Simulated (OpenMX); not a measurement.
## Energy of BaTiO3 along an even scaling of the cell

System: BaTiO3 (Amm2, 5 atoms in the cell).
Method: Kohn-Sham DFT of a periodic cell, LDA, OpenMX 2013 LDA set, no spin polarisation (OpenMX 3.8.5).

The 7 runs differ only in the geometry, by an even scaling of the cell at fixed fractional positions. The structure derives from an entry of the Crystallography Open Database.

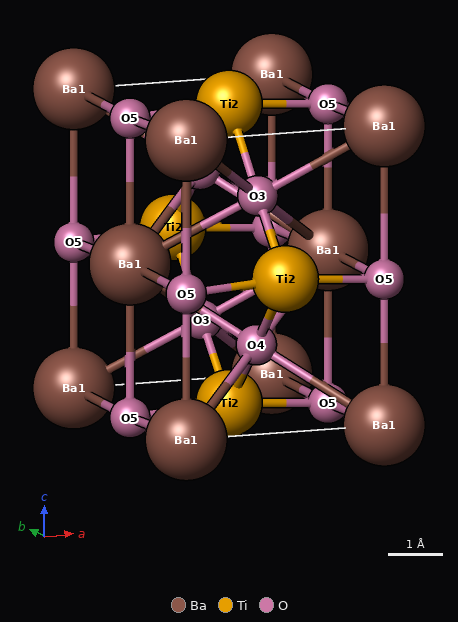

Figure 1. The structure of run 4 (ball-and-stick view of the cell 2 times as large as that of the calculation, set on its symmetry axes, seen slightly off an axis; atoms are numbered from 1 in the order of the input). An atom can appear more than once, as a periodic image.

**Input of run 4**
```
System.CurrrentDirectory             ./
System.Name                          BaTiO3
DATA.PATH                            ./DFT_DATA13
level.of.stdout                      1
level.of.fileout                     0
Species.Number                       3
<Definition.of.Atomic.Species
  Ba  Ba10.0-s3p2d2          Ba_CA13
  Ti  Ti7.0-s3p2d2           Ti_CA13
  O   O6.0-s2p2d1            O_CA13
Definition.of.Atomic.Species>

Atoms.Number                         5
Atoms.SpeciesAndCoordinates.Unit     FRAC
<Atoms.SpeciesAndCoordinates
    1  Ba    0.0000000000    0.0000000000    0.0000000000   5.000  5.000
    2  Ti    0.5000000000    0.5124000000    0.5124000000   6.000  6.000
    3  O     0.5000000000    0.9918400000    0.5052400000   3.000  3.000
    4  O     0.5000000000    0.5052400000    0.9918400000   3.000  3.000
    5  O     0.0000000000    0.4874000000    0.4874000000   3.000  3.000
Atoms.SpeciesAndCoordinates>

Atoms.UnitVectors.Unit               Ang
<Atoms.UnitVectors
     3.9855000000    0.0000000000    0.0000000000
     0.0000000000    2.8369000000    2.8451500000
     0.0000000000   -2.8369000000    2.8451500000
Atoms.UnitVectors>

scf.XcType                           LDA
scf.SpinPolarization                 off
scf.ElectronicTemperature            580.226
scf.energycutoff                     400.0
scf.maxIter                          100
scf.EigenvalueSolver                 band
scf.Kgrid                            7 7 7
scf.Mixing.Type                      rmm-diisk
scf.Init.Mixing.Weight               0.05
scf.Min.Mixing.Weight                0.001
scf.Max.Mixing.Weight                0.3
scf.Mixing.History                   25
scf.Mixing.StartPulay                8
scf.criterion                        1.0e-8
scf.stress.tensor                    on
MD.Type                              nomd
Band.dispersion                      on
Band.Nkpath                          12
<Band.kpath
   15   0.000000  0.000000  0.000000    0.000000  0.498552 -0.498552  G X
   10   0.000000  0.498552 -0.498552    0.000000  0.000000 -0.500000  X S
   10   0.000000  0.000000 -0.500000   -0.500000  0.000000 -0.500000  S R
   10  -0.500000  0.000000 -0.500000   -0.500000  0.498552 -0.498552  R A
   15  -0.500000  0.498552 -0.498552   -0.500000  0.000000  0.000000  A Z
   10  -0.500000  0.000000  0.000000    0.000000  0.000000  0.000000  Z G
   15   0.000000  0.000000  0.000000    0.000000 -0.500000 -0.500000  G Y
    4   0.000000 -0.500000 -0.500000    0.000000 -0.498552 -0.501448  Y X1
   10   0.000000 -0.498552 -0.501448   -0.500000 -0.498552 -0.501448  X1 A1
    4  -0.500000 -0.498552 -0.501448   -0.500000 -0.500000 -0.500000  A1 T
   10  -0.500000 -0.500000 -0.500000    0.000000 -0.500000 -0.500000  T Y
   15  -0.500000  0.000000  0.000000   -0.500000 -0.500000 -0.500000  Z T
Band.kpath>
```

Command:
```bash
openmx BaTiO3.dat -nt 1 > BaTiO3.std
```

Lattice vectors (Å) and fractional positions of run 4:
```
   3.985500    0.000000    0.000000
   0.000000    2.836900    2.845150
   0.000000   -2.836900    2.845150
Ba  0.000000  0.000000  0.000000
Ti  0.500000  0.512400  0.512400
O   0.500000  0.991840  0.505240
O   0.500000  0.505240  0.991840
O   0.000000  0.487400  0.487400
```

Run 6 has the same physical settings and fractional positions; its lattice vectors (Å) are:
```
   4.037947    0.000000    0.000000
   0.000000    2.874232    2.882590
   0.000000   -2.874232    2.882590
```

**Results, with one run withheld**

| run | volume per atom (Å³) | free energy per atom, from the lowest run given (meV) | gap on the mesh (eV) |
| --- | --- | --- | --- |
| 1 | 12.095 | 4.50 | 1.63 |
| 2 | 12.353 | 0.00 | 1.59 |
| 3 | 12.610 | 2.11 | 1.55 |
| 4 | 12.867 | 10.11 | 1.51 |
| 5 | 13.125 | 23.34 | 1.46 |
| 6 | 13.382 | ? | ? |
| 7 | 13.639 | 62.95 | 1.39 |

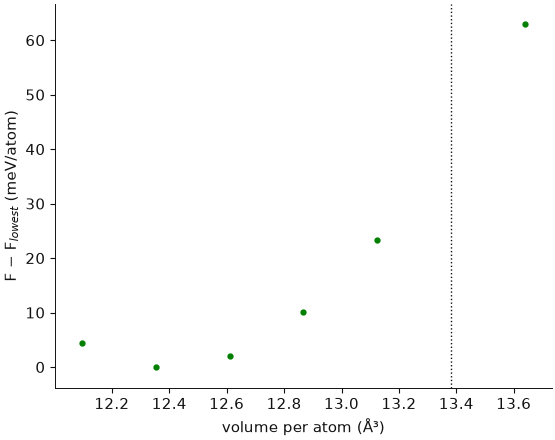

Figure 2. Free energy per atom of the runs given; the dotted line marks run 6.

Estimate the energy of run 6 from the others.

A cubic polynomial in V^(−2/3) (the Birch–Murnaghan form), fitted to the 6 runs given, misses them by at most 0.01 meV per atom. With x = V^(−2/3) − 0.18309 Å⁻², it reads F = 6.2642 − 3485.9 x + 4.7379e+05 x² + 1.1276e+06 x³ (meV per atom). At run 6 it gives 41.11 meV per atom, and the run itself gives 41.13. The fit has its minimum at 12.394 Å³ per atom, where V d²F/dV² gives 195 GPa. Cell shape and fractional positions are held, so this is the stiffness under even scaling; the relaxed bulk modulus wasn't computed. The gap on the mesh goes, without turning, from 1.63 eV in run 1 to 1.39 eV in run 7; run 6 has 1.43 eV. These are gaps of this functional on this mesh, which can miss the band edges; they aren't the measured gap.

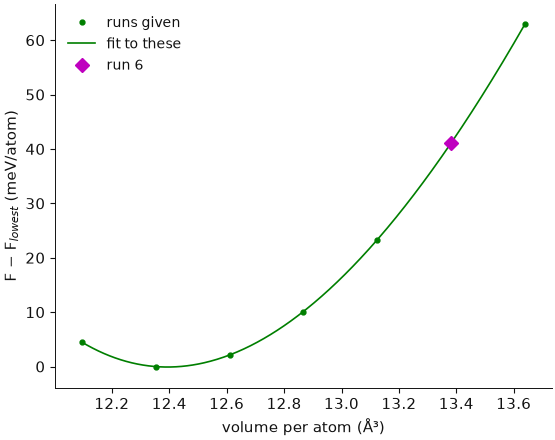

Figure 3. The fit and the withheld run.

**Some lines of the output (run 6)**
```
[...]
  Cell_Volume =    451.535448490622 (Bohr^3)
        Total energy (Hartree) at MD = 1
   kloop=0
   kloop=1
   kloop=171
```

Notes: With a small basis of atomic orbitals these values can differ much from converged plane-wave results.

Wall times with 5 atoms in the input: LDA band structure, 7.1 min; LDA single point (6 runs), 6.6 to 8.4 min each. They ran on one thread of AMD EPYC 7R43 (Zen 3). The times give a sense of scale, and aren't a controlled comparison. The hosts were shared, so the times are rough.
